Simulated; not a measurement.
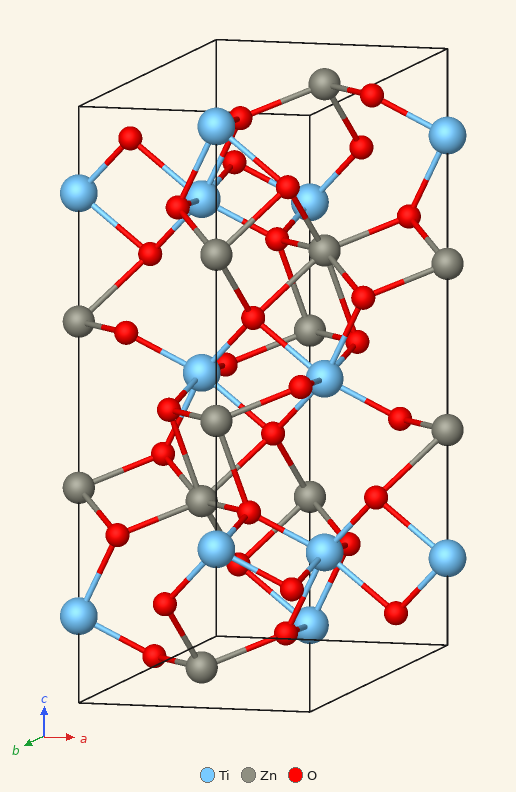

Drawn in the ball-and-stick manner and seen from a general direction. Thin lines show the conventional unit cell, with boundary atoms drawn in all their periodic places.

The composition is TiZnO$_{3}$.

Question: What lies around O?

Answer: Two Ti and two Zn.

Question: What surrounds each Ti atom?

Answer: Six O in a distorted octahedral arrangement. Some metal-metal contacts may not be counted.

Question: How far does the bonding extend?

Answer: The bonds build a three-dimensional framework.

Starting structure: a structure listed in the Materials Project. Earlier steps of the study may have refined or changed the cell and positions. A calculation with the program used it as input.

The PBE single point behind this (10 atoms in its input) took 15 s of wall time on one thread of Arm Neoverse V1, with a peak memory of 0.49 GiB. The host was shared, and the program was a development build.
